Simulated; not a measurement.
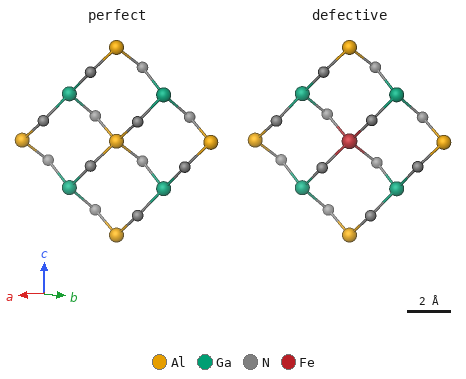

Left: perfect AlGaN2. Right: the same region with one point defect, after relaxing the atoms in a supercell of 32 sites. Style: ball-and-stick. Shown: the atoms within 4.6 Å of one point, in a slice 3.4 Å thick across the line of sight, from a free direction.

Method: DFT PBE, scalar-relativistic, plane waves, PAW. Set-up: plane-wave cutoff 420 eV; k-point mesh 2 × 2 × 2; occupations gaussian; smearing width 0.01 eV; mesh shifted by (0.5, 0.5, 0.5); collinear spin. The cell is small and the k-mesh coarse, so the numbers are rough. A uniform background neutralises the charged cell. The axes drawn are those of the host's conventional cell.

**What kind of defect was made?**

An aluminium atom is replaced by iron.

The charge state of the cell is −1.

**What does the relaxation do around it?**

In the host the Al atom has 4 N at 1.91 Å; the Fe atom ends with 4 N at 2.02 Å. Of the host's atoms, a nitrogen atom moves furthest from its site, by 0.11 Å. The cell's net moment is 4.00 μB.

Wall-clock times with 32 atoms in the input, where recorded: PBE single point, 12 s on 4 threads of Arm Neoverse N1; PBE relaxation, 40 s on 4 threads of Intel Xeon 6975P-C (Granite Rapids). This isn't a like-for-like benchmark. The machines were shared, and the program was a development build.
